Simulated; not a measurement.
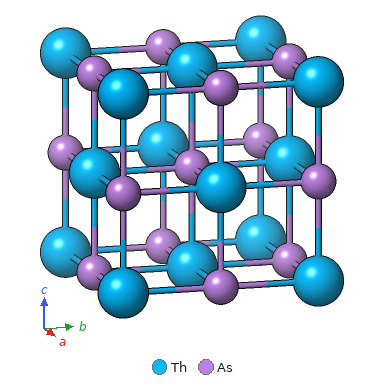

System: ThAs, space group Fm-3m (No. 225). The picture shows the conventional cell.

Starting cell:
```yaml
crystal:
  lattice:
    - [0.00000, 2.98600, 2.98600]
    - [2.98600, 0.00000, 2.98600]
    - [2.98600, 2.98600, 0.00000]
  atoms:
    - { symbol: Th, position: [0.00000, 0.00000, 0.00000] }
    - { symbol: As, position: [0.50000, 0.50000, 0.50000] }
```

Input of one of the runs behind the figure:
```
crystal:
  lattice:
    - [0.0, 2.986, 2.986]
    - [2.986, 0.0, 2.986]
    - [2.986, 2.986, 0.0]
  atoms:
    - { symbol: Th, position: [0.0, 0.0, 0.0] }
    - { symbol: As, position: [0.5, 0.5, 0.5] }
kpoints:
  mp_grid: { grid: [10, 10, 10] }
  band_path:
    path:
      - [0.0, 0.0, 0.0]
      - [0.5, 0.0, 0.5]
      - [0.625, 0.25, 0.625]
      - [0.375, 0.375, 0.75]
      - [0.0, 0.0, 0.0]
      - [0.5, 0.5, 0.5]
      - [0.5, 0.25, 0.75]
      - [0.5, 0.0, 0.5]
    npoints: 8
scf:
  occupations: { method: fermi_dirac, width: 0.08 }
hamiltonian:
  xc: pbe
  pseudopotentials: { kind: paw }
output:
  forces: true
  stress: true
  eigenvalues: true
  efg: { contact_densities: true }
  populations: true
  bader: true
  dos: { projected: true, de: 0.2, e_range: [-14, 8] }
```

Method: periodic Kohn-Sham DFT of a crystal at fixed atoms, scaled to the stated factor times the given cell; pressure positive in compression. Level: PBE, no spin-orbit coupling.

method frozen-core PAW; relativity scalar; k mesh 10×10×10; occupations Fermi–Dirac; smearing width 0.08 eV; wave cutoff 420 eV; PAW set soft_2.

V(given) is 26.62 Å³/atom.

Describe the result: the pressure against V/V(given). The V/V(given) takes the values 0.941, 0.980, 1.000, 1.020, 1.060.

The pressure falls from 9.6 GPa at V/V(given) 0.941 to −3.5 GPa at 1.060, and changes sign near 1.020. The volume at zero pressure from a fit of the pressures is 27.1 Å³/atom. The bulk modulus from that fit is 100 GPa.

| V/V(given) | pressure (GPa) |
| --- | --- |
| 0.941 | 9.6 |
| 0.980 | 4.3 |
| 1.000 | 2.0 |
| 1.020 | 0.0 |
| 1.060 | −3.5 |

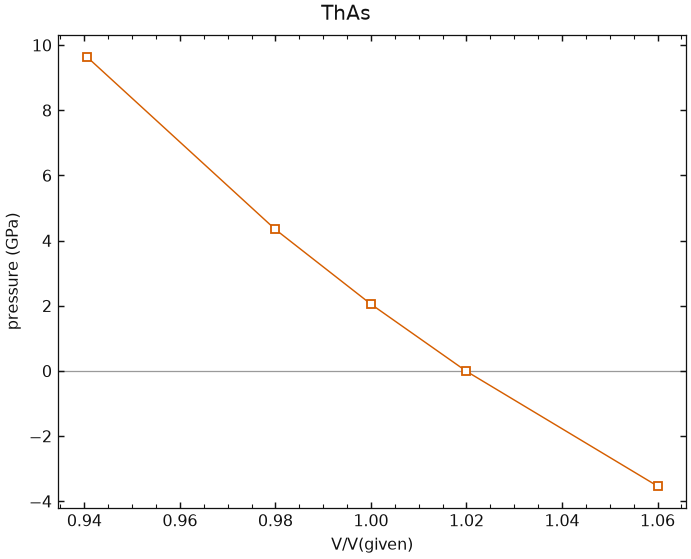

Keep in mind: no spin-orbit coupling on heavy atoms.

Run times: 5 timed runs behind this (inputs of 2 atoms) took 8.3 to 22 s of wall time each (median 8.6 s), on one thread (processor not recorded). The program was a development build.
